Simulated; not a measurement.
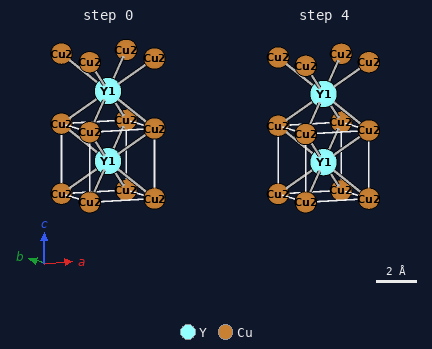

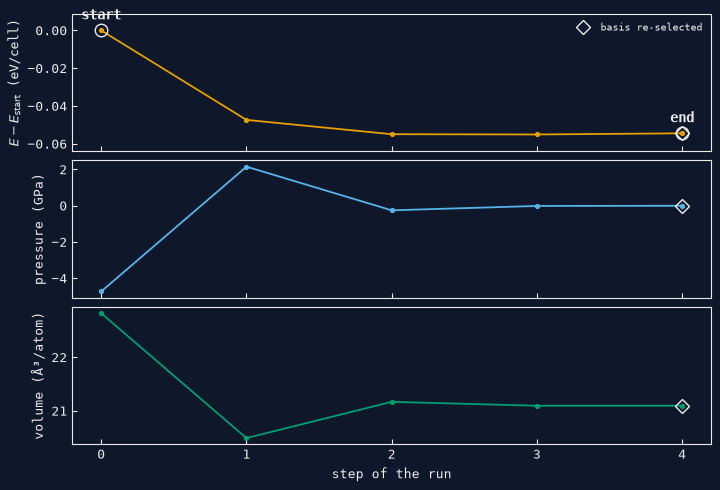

First and last geometry of a relaxation of crystalline YCu (a generated structure, set up in Pm-3m), with the history of the run. Style: ball-and-stick. Shown: the cell of the calculation, repeated 1 × 1 × 2 with one cell outlined, slightly off an axis.

Case: Au → Cu on all its sites, cell and atoms relaxed.

These are results of DFT PBE, scalar-relativistic, plane waves, PAW, not measurements. Set-up: plane-wave cutoff 420 eV; k-point mesh 12 × 12 × 12; occupations gaussian; smearing width 0.1 eV; no spin polarisation; cell and atoms relaxed; force threshold 0.01 eV/Å; at most 60 steps.

Did the run converge, and what did it change?

Answer. It converged. Over 3 accepted moves (4 points after the start) the energy falls by 54.4 meV per cell of the calculation. All forces vanish by symmetry, so only the cell relaxes. The pressure goes from −4.73 to 0.00 GPa. The SCF was repeated once at an unchanged geometry on a basis and grid sized afresh for the cell, which shifted the energy by 0.6 meV per cell of the calculation at most. The atoms keep their places relative to the cell (all moves are under 0.005 Å). The volume changes by −7.6 %, with a = b = c 3.574 → 3.481 Å (−2.6 %). Near-neighbour distances that change, for instance: Y1–Y1 3.574 → 3.481 Å, Y1–Cu2 3.095 → 3.015 Å. The space group stays Pm-3m (No. 221).

Time and hardware: the PBE cell relaxation behind this (2 atoms in its input) took 8.7 s of wall time on one thread (processor not recorded). The program was a development build.
